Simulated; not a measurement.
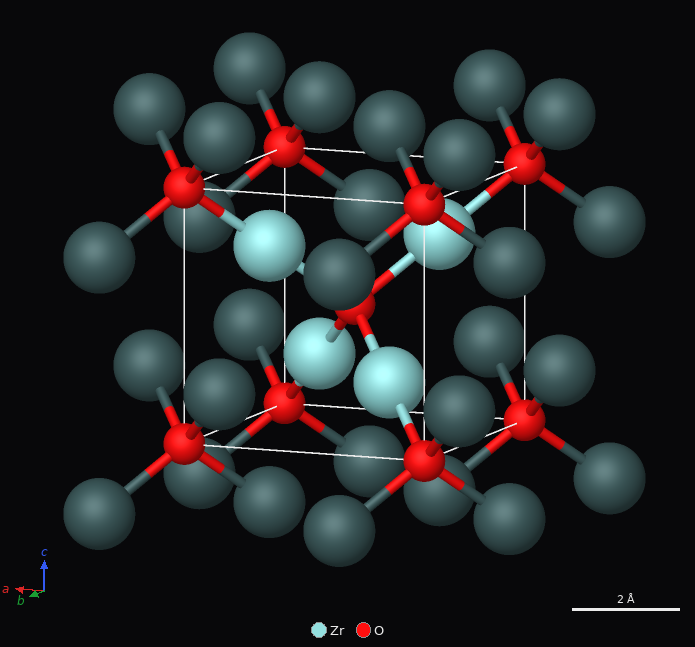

Drawn in the ball-and-stick manner and seen from a general direction. The box is the conventional unit cell; atoms on or close to its faces, edges and corners are drawn wherever they repeat. Bonded neighbours in the next cells are drawn too, in fainter colours. Cell: a = 4.872 Å, b = 4.872 Å, c = 4.872 Å, α = 90.00°, β = 90.00°, γ = 90.00°.

The stoichiometry is Zr₂O. The structure has Pn-3m (No. 224) symmetry and a primitive cubic lattice. In terms of structure types, this is cuprite (Cu₂O) type. The cell comprises 2 formula units: 4 Zr, 2 O. The neighbours of Zr are two O in a linear arrangement at about 2.1 Å. Each O atom is coordinated by four Zr in a tetrahedral arrangement at about 2.1 Å. Some metal-metal contacts may not be counted. The bonds build a three-dimensional framework.

It goes back to a structure listed in the Materials Project. The cell was then strained or its atoms displaced on purpose. It was run through an electronic-structure code as a DFT input.

At this level of theory the run's own cell isn't at rest (stretched, at -6 GPa), so its distances can differ from those at equilibrium, the more so the softer the solid.

The PBEsol single point behind this (6 atoms in its input) took 5.6 s (wall time) on 2 threads of Intel Xeon Platinum 8488C (Sapphire Rapids), with a peak memory of 0.55 GiB. Launch command: `dft run input.yaml --threads 2 --pin off --max-ram 5120MiB --backend cpu --events-out ev --progress --plain --runs-dir out`. The host was shared, so the time is rough. The program was a development build.
